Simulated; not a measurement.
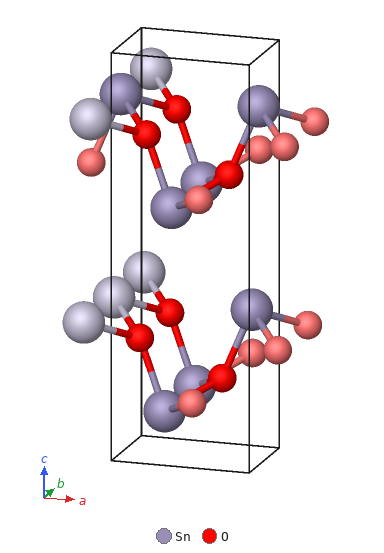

The crystal in a ball-and-stick representation, seen slightly off an axis. The parallelepiped is the conventional unit cell. Atoms of adjacent cells appear where they bond to atoms in the box, in fainter colours.

SnO, space group Pm (No. 6), a = 3.89 Å, b = 3.32 Å, c = 11.42 Å, α = 90.00°, β = 91.95°, γ = 90.00°.

All computed values are from the program, DFT PBEsol, scalar-relativistic, plane waves, PAW. Settings: wavefunction cutoff 420 eV, k-points about 0.24 Å⁻¹ apart, Gaussian smearing of 0.05 eV, no spin polarisation.

Question: How large a gap does the method give, if there is one?

Answer: A semiconductor at this level, with a gap of 1.22 eV on the k-mesh (the true edges may lie between mesh points, so the gap can be somewhat smaller).

Question: Would the cell expand or shrink if it could?

Answer: The computed pressure is 0.1 GPa, close to zero.

The initial geometry was a structure listed in the Materials Project. The cell was then strained or its atoms displaced on purpose. The program was used for an electronic-structure calculation on it.

Time and hardware: the PBEsol single point behind this (8 atoms in its input) took 27 s (wall time) on 2 threads of Intel Xeon at 2.5 GHz (Skylake/Cascade Lake), with a peak memory of 0.57 GiB. The host was shared, and the program was a development build.
